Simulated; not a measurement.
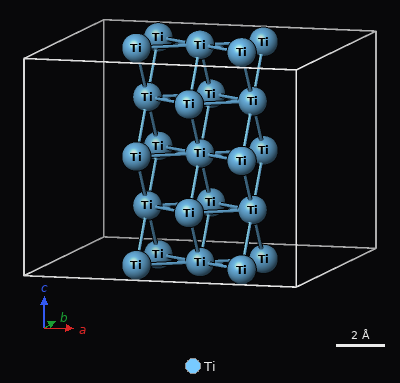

A wire of composition Ti, before the relaxation. A ball-and-stick model of the 2 repeat of the cell, with the vacuum cut short, seen slightly off an axis.

Case: wire along [1 1 0], 9 atoms a period.

Level of theory: DFT PBE, scalar-relativistic, plane waves, PAW.

Input
```yaml
crystal:
  lattice:
    - [13.6, 0.0, 0.0]
    - [0.0, 12.6, 0.0]
    - [0.0, 0.0, 4.6039800672]
  atoms:
    - { symbol: Ti, position: [0.5, 0.5, 0.0] }
    - { symbol: Ti, position: [0.3307360269, 0.5, 0.5] }
    - { symbol: Ti, position: [0.6692639731, 0.5, 0.5] }
    - { symbol: Ti, position: [0.3307360269, 0.6291867272, 0.0] }
    - { symbol: Ti, position: [0.3307360269, 0.3708132728, 0.0] }
    - { symbol: Ti, position: [0.6692639731, 0.6291867272, 0.0] }
    - { symbol: Ti, position: [0.6692639731, 0.3708132728, 0.0] }
    - { symbol: Ti, position: [0.5, 0.6291867272, 0.5] }
    - { symbol: Ti, position: [0.5, 0.3708132728, 0.5] }
basis:
  ecutwfc: 420
kpoints:
  mp_grid: { grid: [1, 1, 12] }
hamiltonian:
  xc: pbe
scf:
  occupations: { method: gaussian, width: 0.05 }
output:
  forces: true
  stress: true
  eigenvalues: true
  populations: true
  write_density: true
  write_potential: true
  elf: true
  volumetric_format: npy
relax:
  adjacent_minimum: "off"
  f_tol: 0.02
  max_steps: 45
  cell: { fix: [a, b, alpha, beta, gamma], stress_tol: 0.03 }
```

Run as
```bash
dft run input.yaml --threads 4 --pin off --max-ram 11264MiB --backend cpu --events-out ev --progress --plain --runs-dir out
```

Where does the relaxation end?

Answer. After 15 accepted moves (16 points after the start) the energy has fallen by 3.891 eV per cell of the calculation. Largest force component: 1.4 eV/Å at the start, 0.0014 eV/Å at the end. At 1 point the geometry stayed and the basis and grid were re-selected for the new cell (energy shift of 6.8 meV per cell of the calculation at most each time). The largest moves, 0.80 Å, are those of Ti8 and Ti9. Along the periodic axis the drawn cell goes c 9.208 → 5.869 Å (−36.3 %). Some distances before and after: Ti1–Ti1 4.604 → 2.935 Å, Ti4–Ti8 3.256 → 2.646 Å, Ti2–Ti8 2.819 → 3.425 Å, Ti1–Ti2 3.256 → 2.829 Å. New bonds form, among them: Ti1–Ti1 (4.60 → 2.93 Å), Ti2–Ti2 (4.60 → 2.93 Å), Ti3–Ti3 (4.60 → 2.93 Å), Ti4–Ti4 (4.60 → 2.93 Å). Bond angles that change, for instance: Ti1–Ti8–Ti1 109.5° → 62.4°, Ti6–Ti3–Ti6 109.5° → 67.4°, Ti6–Ti3–Ti7 70.5° → 111.6°. The run took 2 min on 4 threads of Intel(R) Xeon(R) Platinum 8488C (Sapphire Rapids), with other jobs on the host, peak memory 1.7 GiB.

After the run, drawn alike:

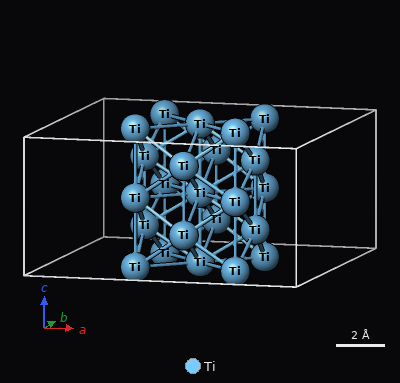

Limits of the set-up: the k-point mesh is coarse for a cell with partly filled bands.
